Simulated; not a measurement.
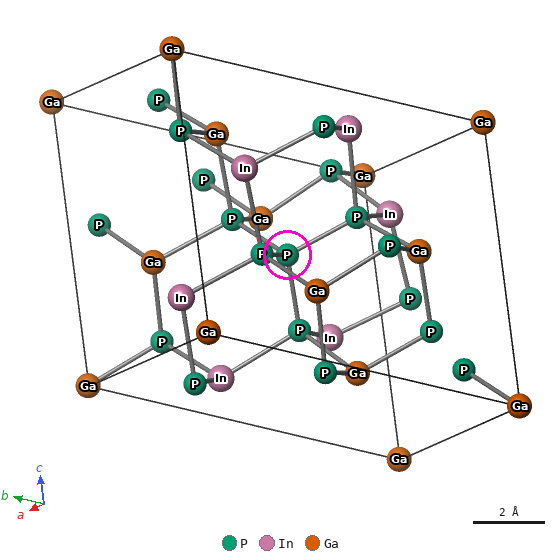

Drawn in the ball-and-stick manner and seen from a general direction. The lines enclose the supercell; boundary atoms appear with their images. The host is InGaP$_{2}$, in a cell of 28 sites, and the cell carries a charge of +2. A ring marks the defect's site.

> What imperfection does the supercell contain?

Phosphorus on an indium site (an antisite). It is bonded to four P in a tetrahedral arrangement at about 2.2 to 2.3 Å.

The atoms were relaxed in the host's cell with DFT PBE, scalar-relativistic, plane waves, PAW.

Cost: the PBE relaxation behind this (28 atoms in its input) took 1.7 min (wall time) on 4 threads of Arm Neoverse V2, with a peak memory of 2 GiB. The machine was shared with other jobs. The program was a development build.
